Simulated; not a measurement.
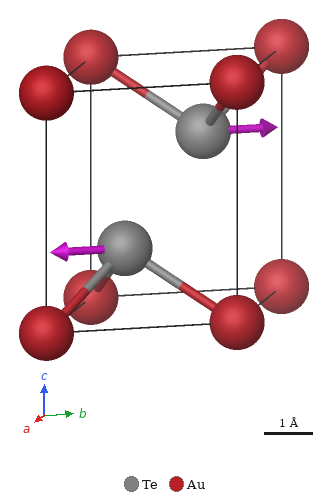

Normal modes of solid Te$_{2}$Au, space group P-3m1 (No. 164), at the zone centre. The optical levels lie at 43 (×2), 123, 128 (×2), 139 cm⁻¹. One mode is drawn. Displacements are drawn as purple arrows; their common scale and sign are arbitrary. A ball-and-stick model of the cell of the calculation, seen slightly off an axis.

Level of theory: DFT PBEsol, scalar-relativistic, plane waves, PAW. (plane-wave cutoff 420 eV; k-point mesh 12 × 12 × 8; occupations fermi dirac; smearing width 0.15 eV; no spin polarisation)

The frequencies depend somewhat on the k-mesh and the smearing.

Question: To which level does it belong?

Answer: The level at 43 cm⁻¹. This is the E_g mode (doubly degenerate; one member of the set is drawn), the lowest optical level, Raman-active by symmetry. The Au atoms stay at rest; atoms of one kind move against one another, with no net shift of their sublattice.

Timing: the PBEsol phonon run behind this took 6.9 min of wall time on one thread of Arm Neoverse V1, with a peak memory of 2.4 GiB. The host was shared with other jobs. The program was a development build.
